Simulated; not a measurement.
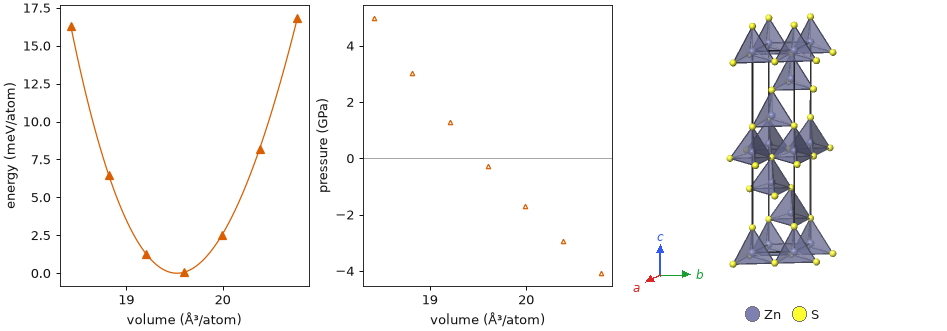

The figure shows the energy and pressure against volume for ZnS, space group P6_3mc (No. 186). The conventional cell is drawn beside the plot.

Cell as given: a = 3.812 Å, b = 3.812 Å, c = 18.690 Å, α = 90.00°, β = 90.00°, γ = 120.00°; 12 atoms.

How it was computed, with an electronic-structure code: plane-wave DFT, no spin polarisation; energies at scaled volumes of the given cell, shape and fractions fixed, counted from the fit's minimum, third-order Birch-Murnaghan fit. Level: BLYP with D3(BJ).

```
       setting        value
        k mesh        8×8×2
   occupations  Fermi–Dirac
smearing width      0.05 eV
    potentials   built-in PAW
   wave cutoff       420 eV
density cutoff      1680 eV
```

> What equilibrium volume and bulk modulus follow from the curve?

A third-order Birch–Murnaghan fit gives V0 = 19.53 Å³/atom, B0 = 75.5 GPa and B′ = 4.5.

> Read off the course of the pressure.

It falls from 4.99 GPa at volume 18.42 Å³/atom to −4.08 GPa at 20.78 Å³/atom, and changes sign near 19.53 Å³/atom.

Caveats: the functional was run on potentials made for another functional; the atomic fractions, and in a volume scan the shape, are frozen while scaling, which makes layered, chain and framework solids too stiff.

The computed values:

| volume (Å³/atom) | energy (meV/atom) | pressure (GPa) |
| --- | --- | --- |
| 18.42 | 16.28 | 4.99 |
| 18.82 | 6.50 | 3.04 |
| 19.21 | 1.25 | 1.28 |
| 19.60 | 0.07 | −0.28 |
| 19.99 | 2.51 | −1.69 |
| 20.38 | 8.22 | −2.95 |
| 20.78 | 16.84 | −4.08 |

The BLYP+D3(BJ) equation of state behind this (12 atoms in its input) took 4.4 min of wall time on 2 threads of AMD EPYC (Zen 3). The host was shared, and the program was a development build.
